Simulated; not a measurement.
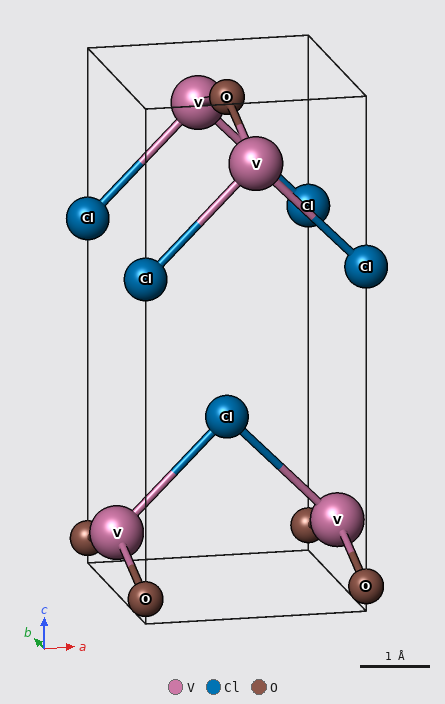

We look at a ball-and-stick model of the crystal slightly off an axis. The wireframe shows the conventional unit cell.

Question: What composition does the cell have?

Answer: VClO. The cell holds 2 V, 2 Cl, 2 O, counting shared atoms by their share.

Question: Lattice type?

Answer: Primitive orthorhombic.

Question: Which of the 230 space groups is it?

Answer: Pmmn (No. 59), with V on 2b, Cl on 2a and O on 2a.

Question: Describe the bonded network.

Answer: The contacts within bonding distance build VClO layers parallel to (001).

The structure was taken from a structure based on an entry of the Crystallography Open Database. A relaxation with the program, DFT PBE+D3(BJ), scalar-relativistic, plane waves, PAW gave the geometry drawn.

Cost: the PBE+D3(BJ) cell relaxation behind this (6 atoms in its input) took 3.4 min of wall time on 2 threads of Arm Neoverse V1, with a peak memory of 0.71 GiB. The host was shared with other jobs. The program was a development build.
